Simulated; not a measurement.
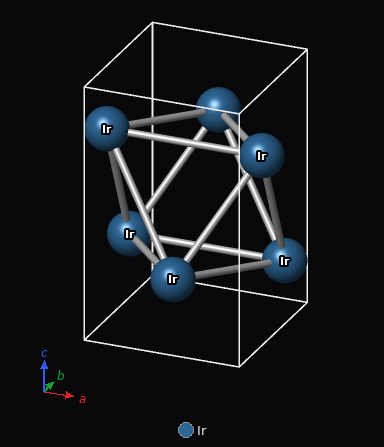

We look at a ball-and-stick model of the crystal slightly off an axis. The wireframe shows the conventional unit cell.

The cell is given by a = 2.723 Å, b = 4.710 Å, c = 4.415 Å, α = 90.00°, β = 96.44°, γ = 90.00°.

Bond cut-offs: Ir–Ir up to 2.89 Å (cut-off distances).

Q: What is the number of atoms per cell?

A: 4 (iridium), counting shared atoms by their share.

Q: Which of the Bravais lattices applies?

A: Base-centred monoclinic.

Q: Which space group does it belong to?

A: C2/c (No. 15), with Ir on 4e.

Q: What kind of network do the bonds form?

A: The bonds build a three-dimensional framework.

The initial geometry was a structure listed in the Materials Project. The cell was then strained or its atoms displaced on purpose. A calculation with the program used it as input.

Cost: the PBEsol single point behind this (2 atoms in its input) took 36 s of wall time on one thread of Intel Xeon Platinum 8488C (Sapphire Rapids), with a peak memory of 1.2 GiB. The host was shared with other jobs. The program was a development build.
